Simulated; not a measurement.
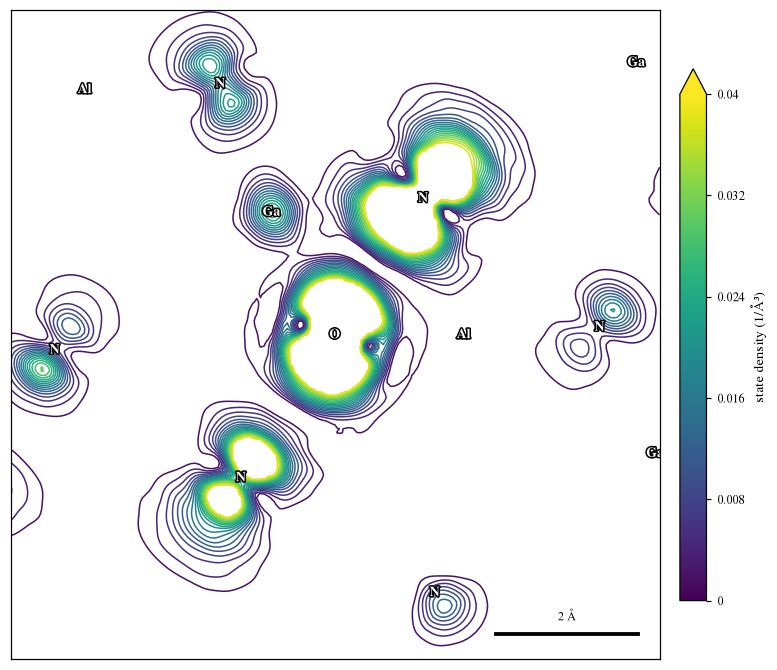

Interstitial O in AlGa3N4 (64-site supercell, relaxed). Density of the Kohn–Sham states between +0.07 and +0.27 eV from the Fermi level (set midway between the highest filled and lowest empty level), scaled to one electron: a map on a plane through the defect site (centre) and two of its neighbours; periodic copies of the defect may show near the edges.

Host space group Pm; k mesh 2×2×1, Gaussian smearing of 0.05 eV; spin-polarised. The host cell comes from a database of computed structures, not from a measurement. Periodic copies of the defect are only 8.2 Å apart, so its states may overlap. The defect started at one place with small seeded moments; other sites and spin states weren't tried.

These are results of DFT PBE, scalar-relativistic, plane waves, PAW, not measurements.

The plotted fields are those of the smooth pseudo-waves, so they aren't physical inside the PAW spheres.

Is this a localised defect state, and where does it sit?

Answer. The summed density of these states is localised: about 85 % of it stands above the even share that like atoms far from the site hold, and about 35 % lies on the four atoms within 2.1 Å of the site, out of 65. The largest shares are on the O atom at the site (30 %), one N atom 2.3 Å from the site (15 %), one N atom 2.3 Å from the site (10 %) and one N atom 2.4 Å from the site (10 %).
Shares are sums over atomic cells sized by the Bader volumes.
Projected on a minimal set of atomic orbitals, a measure other than the cells, its character is N 2p (60 %) and O 2p (35 %).
The window holds 2 spin-orbitals, empty.
The perfect supercell's gap on this k mesh is 2.4 eV (semilocal functionals narrow gaps, and a coarse mesh can miss the band edges).

Run times: 120 s (state densities), 13 s (perfect supercell) and 2.5 min (neutral defect), on 8 threads of Arm Neoverse V2, on a shared host.
